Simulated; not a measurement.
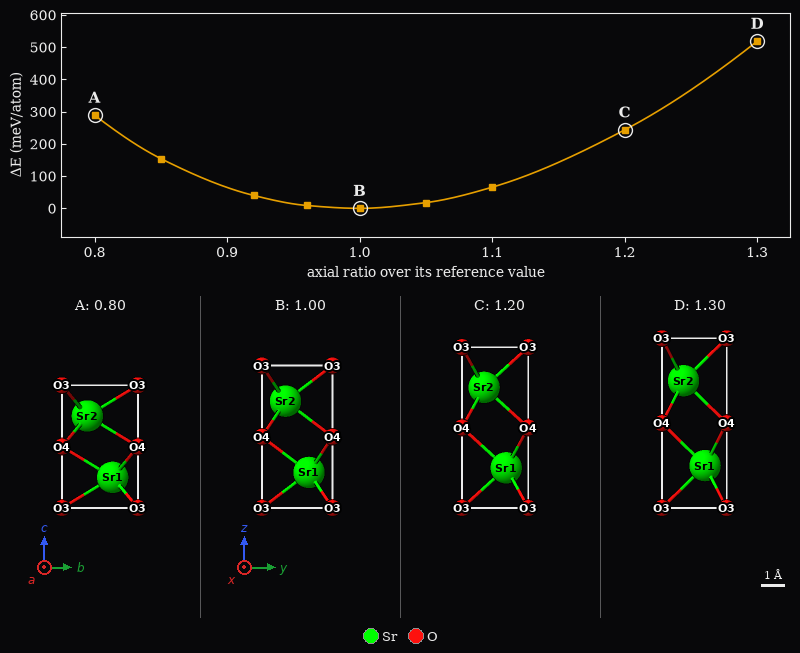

A scan of a crystal of SrO (P6_3/mmc): the ratio of the cell's length along z to its lengths across, counted as 1 for the reference, is changed at fixed volume (a c/a path), with the atoms kept at their fractional coordinates. x, y and z are the Cartesian axes of the input. The lettered frames are marked on the plot. Style: ball-and-stick. Shown: the cell of the calculation, along the a axis.

All numbers below come from an electronic-structure code, DFT PBEsol, scalar-relativistic, plane waves, PAW. (plane-wave cutoff 420 eV; k-point mesh 9 × 9 × 4; occupations gaussian; smearing width 0.05 eV; no spin polarisation). Energies (free energies at the smearing named) are counted from the cell as listed in its source, which wasn't relaxed.

Describe the profile.

The lowest computed point lies at the relative ratio 1.00 (0 meV/atom). At the ends of the scan the energy is 289 meV/atom (0.80) and 518 meV/atom (1.30). The unrelaxed reference is under a pressure of −2.4 GPa. The distortion keeps the space group P6_3/mmc. At the relative ratio 1.30 the cell of the drawing goes a 3.553 → 3.256 Å, b 3.553 → 3.256 Å, c 6.217 → 7.406 Å.

The computed points:

```csv
axial ratio over its reference value,ΔE (meV/atom)
0.80,289
0.85,154
0.92,40
0.96,9
1.00,0
1.05,18
1.10,66
1.20,243
1.30,518
```

Run times: 9 of the runs behind this (PBEsol single point; inputs of 4 atoms) needed 2.3 to 3.6 s of wall time each (median 3.1 s), on one thread (processor not recorded). Launch command: `dft run input.yaml --threads 1 --pin off --max-ram 1228MiB --backend cpu --events-out ev --progress --plain --runs-dir out`. The program was a development build.
